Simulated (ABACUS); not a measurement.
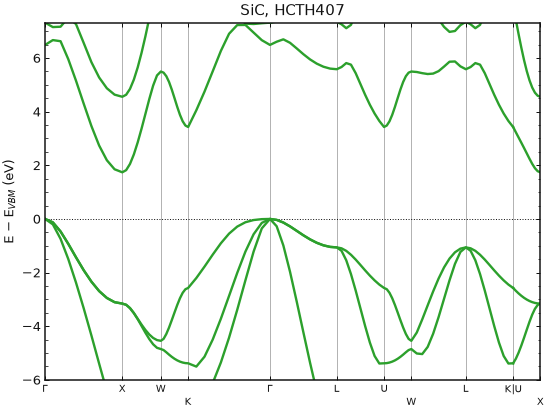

Band structure. Energies are counted from the top of the valence band.

Question: Which Bravais lattice do the labels of the path belong to?

Answer: A face-centred cubic lattice: the path Γ–X–W–K–Γ–L–U–W–L–K|U–X runs through the special points of its Brillouin zone.

Calculation on zincblende SiC, space group F-43m (No. 216), 2 atoms in the primitive cell; cubic a = 4.358 Å.

ABACUS 3.10.1; HCTH407, unnamed-code NC PBE, no spin polarisation, no spin-orbit coupling, 1116 eV cutoff, Fermi-Dirac smearing of 0.05 eV.

Question: Is there a gap? Give its size, its kind and where the band edges lie.

Answer: A semiconductor. The gap along this path is 1.74 eV and indirect, from the valence-band top at Γ to the conduction-band bottom at X; the smallest direct gap is 4.89 eV, at X.

Question: How much do the top valence band and the lowest conduction band disperse along the path?

Answer: The top valence band spans 4.5 eV and the lowest conduction band 5.5 eV.

Question: How many bands meet at the valence-band top?

Answer: Three bands meet at the valence-band top at Γ: it is triply degenerate (spin aside).

Question: What are the direct gaps at L, Γ and U?

Answer: The direct gaps are 6.64 eV at L, 6.49 eV at Γ and 6.00 eV at U.

The density is read from an earlier self-consistent run, whose mesh may be coarse. The potentials were made for another functional. LDA, GGA and most meta-GGA functionals understate gaps.

The ABACUS run behind this (2 atoms in its input, one SCF iteration) took 6.8 s on 4 MPI ranks of Intel Xeon Platinum 8259CL (Skylake/Cascade Lake). The command was `OMP_NUM_THREADS=1 mpirun -np 4 abacus > log`. The host was shared with other jobs.
